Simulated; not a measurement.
Mo3Te4: band-structure calculation (part 1 of 2)

Mo3Te4 (R-3, 14 atoms in the cell), computed with DFT LDA, scalar-relativistic, plane waves, PAW, no spin polarisation.

The structure derives from an entry of the Crystallography Open Database. Figures and captions count atoms from 1; the log counts them from 0 in places.

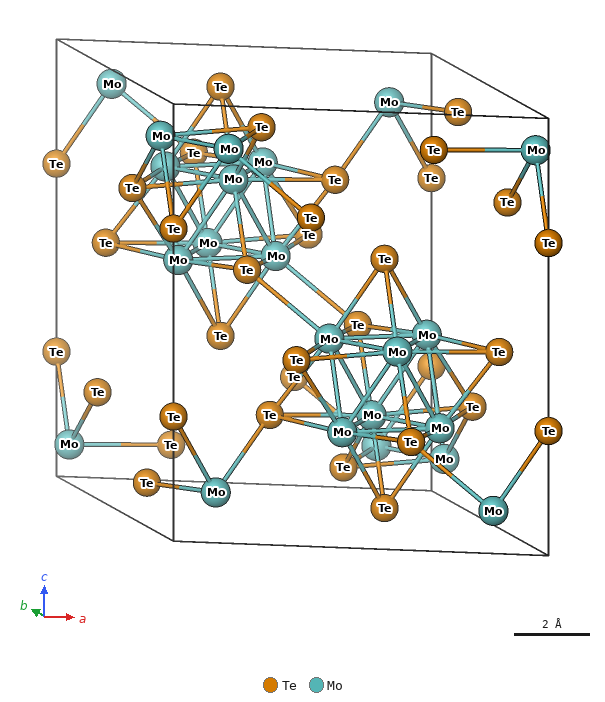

**Figure 1.** The structure as given in the input (ball-and-stick view of the cell 3 times as large as that of the calculation, set on its symmetry axes, seen slightly off an axis). Near neighbours in the crystal (not all of them lie inside the picture): Te has 3 Mo at 2.75 Å; Te has 4 Mo at 2.75 to 2.89 Å; Mo has 4 Mo at 2.69 to 2.77 Å and 5 Te at 2.75 to 2.89 Å.

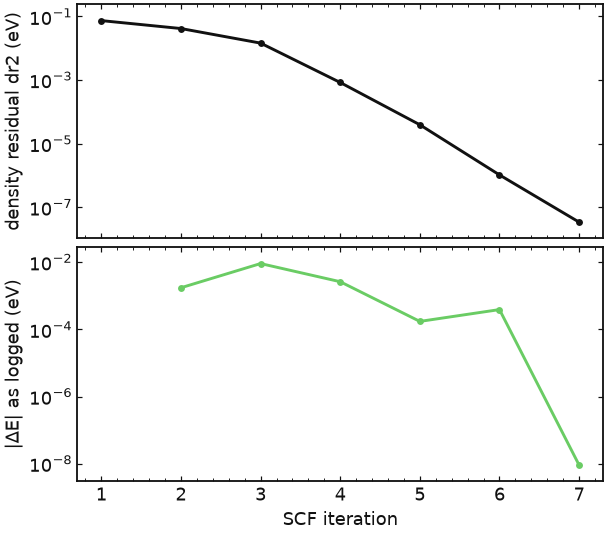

**Figure 2.** Convergence of the self-consistent field: density residual dr2 and size of the energy change against the SCF iteration. The residual falls at every step.

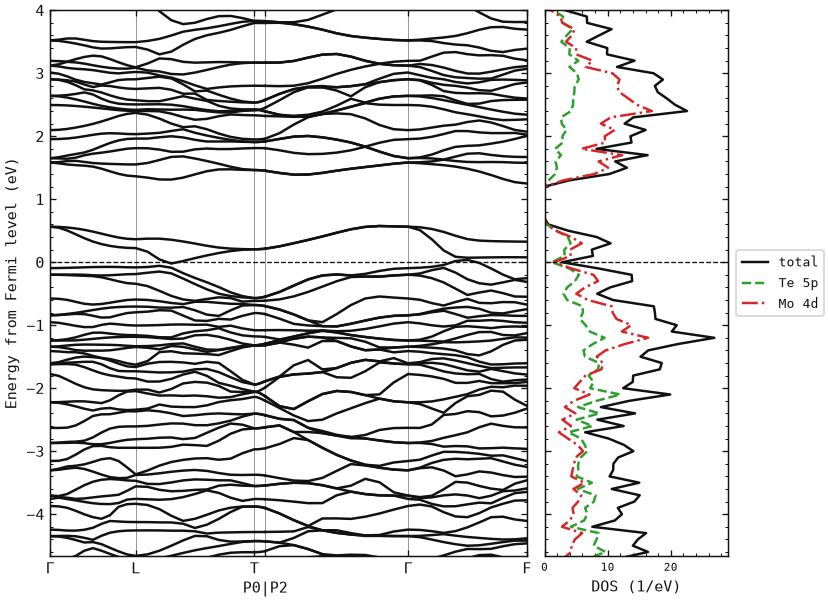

**Figure 3.** Band structure along Γ–L–T–P0|P2–Γ–F and density of states (projected on Löwdin-orthogonalised atomic shells), with energies from the Fermi level.

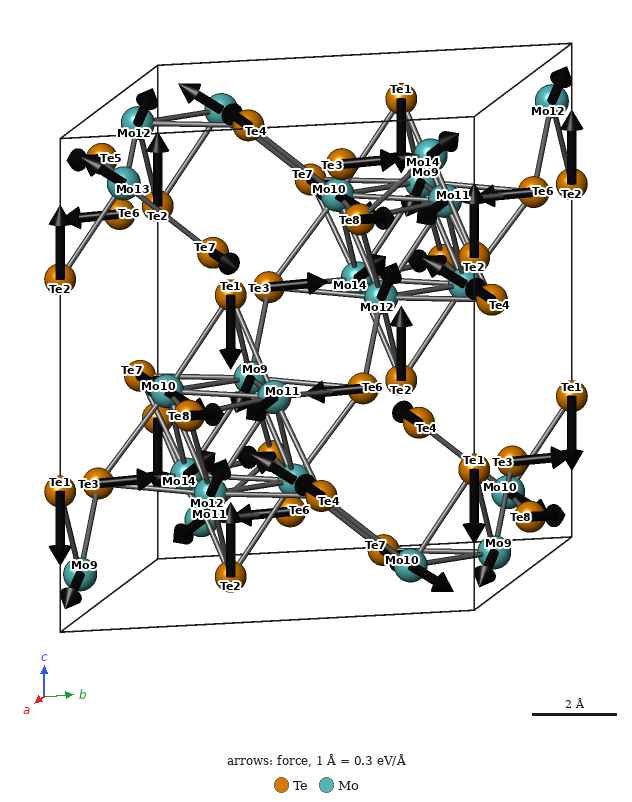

**Figure 4.** Forces on the atoms as black arrows (ball-and-stick view of the cell 3 times as large as that of the calculation, set on its symmetry axes, seen slightly off an axis; atoms are numbered from 1 in the order of the input). The largest act on Te1, Te2 (0.54 eV/Å); Te3, Te4, Te5, Te6, Te7, Te8 (0.43 eV/Å); all 6 Mo atoms (0.38 eV/Å). The geometry is not a stationary point of this energy.

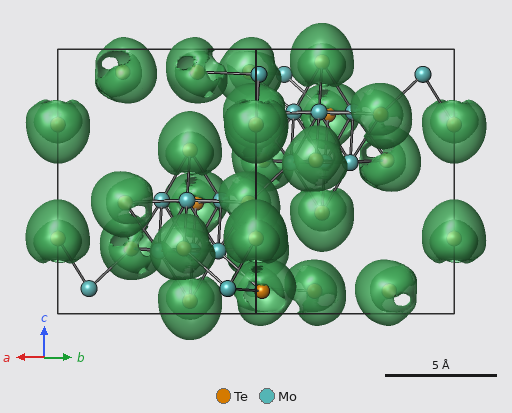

**Figure 5.** Isosurface of the electron localisation function at 0.55 (green), seen along [110]. Core shells and regions of very low density are left out. Sticks mark near contacts. The outline is the cell set on symmetry axes. Along the contacts the grid gives the following. Mo–Mo (2.69 Å): the ELF is about 0.45 at the midpoint; no localised pair between them. Te–Mo (2.75 Å): the ELF is about 0.45 at the midpoint. The fields are those of the smooth PAW valence density.

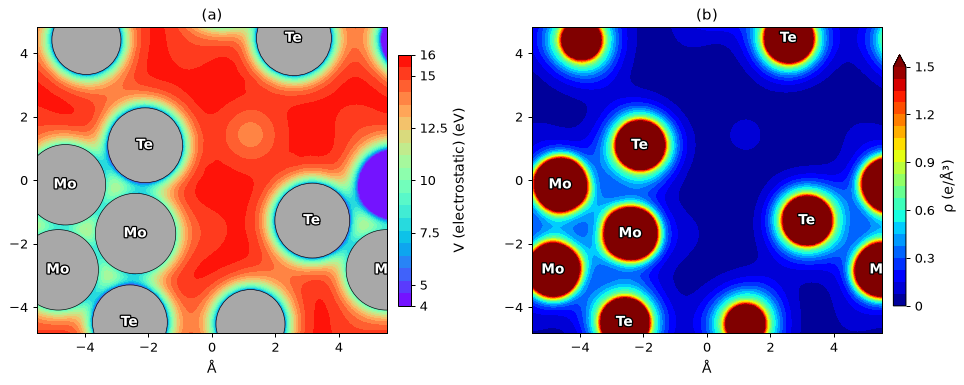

**Figure 6.** (a) electrostatic potential energy of an electron; (b) valence electron density on the (001) plane of the conventional cell. Grey discs, where drawn, cover atomic cores. Mo–Mo (2.69 Å): ρ is about 0.46 e/Å³ halfway. Te–Mo (2.80 Å): ρ is about 0.36 e/Å³ halfway. Away from the nuclei the density in this plane falls to 0.02 e/Å³ at its lowest. Outside the cores the potential energy rises away from the atoms and is highest about 2.4 Å from the nearest atoms; outside the discs it spans about 11 eV, and its zero is arbitrary.

The input that produced these results follows, with the program's output.

**Input**
```yaml
crystal:
  lattice:
    - [5.1695365446, 2.9846333156, 3.9901959847]
    - [-5.1695365446, 2.9846333156, 3.9901959847]
    - [0.0, -5.9692666312, 3.9901959847]
  atoms:
    - { symbol: Te, position: [0.2850174739, 0.2850174739, 0.2850174739] }
    - { symbol: Te, position: [0.7149825261, 0.7149825261, 0.7149825261] }
    - { symbol: Te, position: [0.8825924329, 0.6176155941, 0.2407345651] }
    - { symbol: Te, position: [0.2407345651, 0.8825924329, 0.6176155941] }
    - { symbol: Te, position: [0.6176155941, 0.2407345651, 0.8825924329] }
    - { symbol: Te, position: [0.1174075671, 0.3823844059, 0.7592654349] }
    - { symbol: Te, position: [0.7592654349, 0.1174075671, 0.3823844059] }
    - { symbol: Te, position: [0.3823844059, 0.7592654349, 0.1174075671] }
    - { symbol: Mo, position: [0.9531533256, 0.2526286023, 0.0808683259] }
    - { symbol: Mo, position: [0.0808683259, 0.9531533256, 0.2526286023] }
    - { symbol: Mo, position: [0.2526286023, 0.0808683259, 0.9531533256] }
    - { symbol: Mo, position: [0.0468466744, 0.7473713977, 0.9191316741] }
    - { symbol: Mo, position: [0.9191316741, 0.0468466744, 0.7473713977] }
    - { symbol: Mo, position: [0.7473713977, 0.9191316741, 0.0468466744] }
basis:
  ecutwfc: 420
kpoints:
  mp_grid: { grid: [6, 6, 6] }
  band_path:
    path:
      - [[0.0, 0.0, 0.0], [0.5, 0.0, 0.0], [0.5, -0.5, 0.5], [0.4645562, -0.5354438, 0.4645562]]
      - [[0.4645562, 0.4645562, 0.4645562], [0.0, 0.0, 0.0], [0.5, -0.5, 0.0]]
    npoints: 10
hamiltonian:
  xc: lda
scf:
  occupations: { method: gaussian, width: 0.1 }
  n_extra_bands: 35
output:
  forces: true
  stress: true
  eigenvalues: true
  populations: true
  dos: { projected: true, de: 0.02, nscf_kmesh: { grid: [9, 9, 9] } }
  bader: false
  write_density: true
  write_potential: true
  elf: true
  volumetric_format: npy
```

Run as:
```bash
dft run input.yaml --threads 4 --pin off --max-ram 10240MiB --backend cpu --events-out ev --progress --plain --runs-dir out
```

**What the program printed**
```
scf.n_extra_bands = 35 over 106 filled bands (N_el = 212.0): the run solves 141 bands
Engine: dft, aarch64-unknown-linux-gnu
Pseudopotentials: kind: paw
Pseudopotential: Te, paw, valence charge 16, recommended cutoff 420 eV (normal), Te.paw
Pseudopotential: Mo, paw, valence charge 14, recommended cutoff 420 eV (normal), Mo.paw
Functional definition: SPW92
  exchange = slater_x
  correlation = pw_c
Crystal: 14 atoms, lattice volume = 369.392 Å³
Basis set: ecut = 420 eV, 7189 PW (Γ)
Bands: 141, of which v1, the nominal top of the filled ones, is band 106 counted from 1 (105 counted from 0)
Symmetry: 6 space group operations
Space group: R-3 (ITA 148), of the structure as read, at distance tolerance 7.2e-5 Å
k-points: 40 of 216
Non-local potential: Te, projectors of the file, l = 0: 2, l = 1: 2, l = 2: 2, l = 3: 2
Non-local potential: Mo, projectors of the file, l = 0: 3, l = 1: 2, l = 2: 2, l = 3: 1
PAW form: soft (Blöchl's): semilocal exchange-correlation on the pseudo side does not see the compensation charge
PAW frozen core: Te, regenerated for the run's functional, and the local potential with it (the file was generated under x = pbe(κ = 0.804, μ = 0.2195149727645171), c = pbe(β = 0.06672455060314922))
PAW frozen core: Mo, regenerated for the run's functional, and the local potential with it (the file was generated under x = pbe(κ = 0.804, μ = 0.2195149727645171), c = pbe(β = 0.06672455060314922))
PAW one-centre angular grid: Te, 590 points (default); XC on 64 Gauss nodes
PAW one-centre angular grid: Mo, 590 points (default); XC on 64 Gauss nodes
Initial density: superposition of atomic densities (neutral atoms: chi_scale 0, normalization atom), corrected by the library's trained network
Initial wavefunctions: pseudopotential atomic-orbital guess
Functional: x = slater, c = lda
SCF iter   1: F=—  HF=-83677.928463 eV  |F-HF|=—  |Δ(HF+E_count)|=         —  Δρ=6.73e-3  dr2=7.41e-2  ethr=1.77e-3  ⟨swp⟩=5.9  Hψ=21318  notcnv=0  defer=233
preconditioner: auto → LDOS  [metal: Δε(μ)=0.031 eV  Ē_g=8.190 eV  σ=0.100 eV  W_gap=0.17  n_scr=86 (ndim 8)  ℏωp=17.7 eV  f_vac=0.070  D(μ)=5.58/eV (n_scr^D=26)  β→1.0]
SCF iter   2: F=—  HF=-83677.930202 eV  |F-HF|=—  |Δ(HF+E_count)|=   1.74e-3  Δρ=2.22e-3  dr2=4.17e-2  ethr=3.50e-5  ⟨swp⟩=2.0  Hψ=10528  notcnv=0  defer=377
SCF iter   3: F=—  HF=-83677.921059 eV  |F-HF|=—  |Δ(HF+E_count)|=   9.14e-3  Δρ=9.98e-4  dr2=1.45e-2  ethr=1.97e-5  ⟨swp⟩=2.0  Hψ=8566  notcnv=0  defer=377
SCF iter   4: F=—  HF=-83677.918431 eV  |F-HF|=—  |Δ(HF+E_count)|=   2.63e-3  Δρ=2.85e-4  dr2=8.36e-4  ethr=6.84e-6  ⟨swp⟩=2.0  Hψ=6412  notcnv=0  defer=377
SCF iter   5: F=—  HF=-83677.918257 eV  |F-HF|=—  |Δ(HF+E_count)|=   1.73e-4  Δρ=6.65e-5  dr2=3.90e-5  ethr=3.95e-7  ⟨swp⟩=2.6  Hψ=7705  notcnv=0  defer=377
SCF iter   6: F=—  HF=-83677.918646 eV  |F-HF|=—  |Δ(HF+E_count)|=   3.89e-4  Δρ=1.47e-5  dr2=1.03e-6  ethr=1.84e-8  ⟨swp⟩=2.1  Hψ=7249  notcnv=0  defer=342
SCF iter   7: F=-83677.918646 eV  HF=-83677.918646 eV  |F-HF|=1.17e-8  |Δ(HF+E_count)|=   9.08e-9  Δρ=3.70e-6  dr2=3.36e-8  ethr=4.72e-11  ⟨swp⟩=14.5  Hψ=47622  notcnv=0
SCF 1 converged in 7 iterations: F = -83677.918646 eV  dr2 = 3.36e-8
  greatest PAW one-centre occupation: 0.999 electrons in one spin orbital (limit 2), on the Te atom at site 1 (counted from 0), in its partial waves of l = 2
NSCF: frozen V_eff on 52 k-points
NSCF: frozen V_eff on 125 k-points
SCF converged after 7 iterations
Free energy (F): -83677.918646 eV
Harris-Foulkes:  -83677.918646 eV  (|F-HF|=1.17e-8)
Internal energy: -83677.888962 eV  (E = F + TS)
E sigma→0 (E₀):  -83677.903804 eV
Entropy (-TS):   -0.029684 eV (-2.120 meV/atom)
Fermi energy:    10.909306 eV
--- Per-component energies (eV) ---
  E_band       = -2905.793466
  E_kinetic    = 4106.220107
  E_local      = -20914.792865  (includes V_loc(G=0)·N_el)
  E_nonlocal   = -1543.758878
  E_hartree    = 10804.597151
  E_xc         = -2084.047326
  E_vxc        = -2209.422949  (∫ρ·V_xc dr)
  E_paw        = -54622.269172  (= ΣΔE_a)
  E_vpaw       = -3953.230173  (= ΣTr[D̂ρ^β])
  E_aug_tail   = -0.001426  (compensation charges beyond the density's cutoff)
  E_ewald      = -19432.102742
  E_core_change = 8.266187  (= ΣΔE_core)
  E_smearing   = -0.029684  (= −TS)
  E_closure    = -0.000000  (closes the sum)
  Σ components = -83677.918646   (vs F -83677.918646, Δ=0.00e0)
--- Forces (eV/Å), atoms counted from 1 ---
  atom   1  Te    -0.00000000    -0.00000000    -0.54401024
  atom   2  Te     0.00000000     0.00000000     0.54401024
  atom   3  Te    -0.05107190     0.42650779     0.04925729
  atom   4  Te    -0.34383063    -0.25748346     0.04925729
  atom   5  Te     0.39490253    -0.16902434     0.04925729
  atom   6  Te     0.05107190    -0.42650779    -0.04925729
  atom   7  Te     0.34383063     0.25748346    -0.04925729
  atom   8  Te    -0.39490253     0.16902434    -0.04925729
  atom   9  Mo     0.31358287    -0.03845540    -0.20361692
  atom  10  Mo    -0.12348808     0.29079843    -0.20361692
  atom  11  Mo    -0.19009478    -0.25234303    -0.20361692
  atom  12  Mo    -0.31358287     0.03845540     0.20361692
  atom  13  Mo     0.12348808    -0.29079843     0.20361692
  atom  14  Mo     0.19009478     0.25234303     0.20361692
  max |Σ_I F_I| component: 5.55e-17 eV/Å
--- Stress (GPa, compression-positive) ---
       -5.733581       0.000000      -0.000000
       -0.000000      -5.733581       0.000000
       -0.000000      -0.000000      -5.764946
  P = ⅓ Tr σ = -5.7440 GPa (-57.440 kbar)
--- Band table (eV; the first three rows and the last of 40) ---
```

Time and hardware: the LDA single point behind this (14 atoms in its input) took 5.9 min on 4 threads of Arm Neoverse N1, with a peak memory of 3.9 GiB. The host was shared, and the program was a development build.
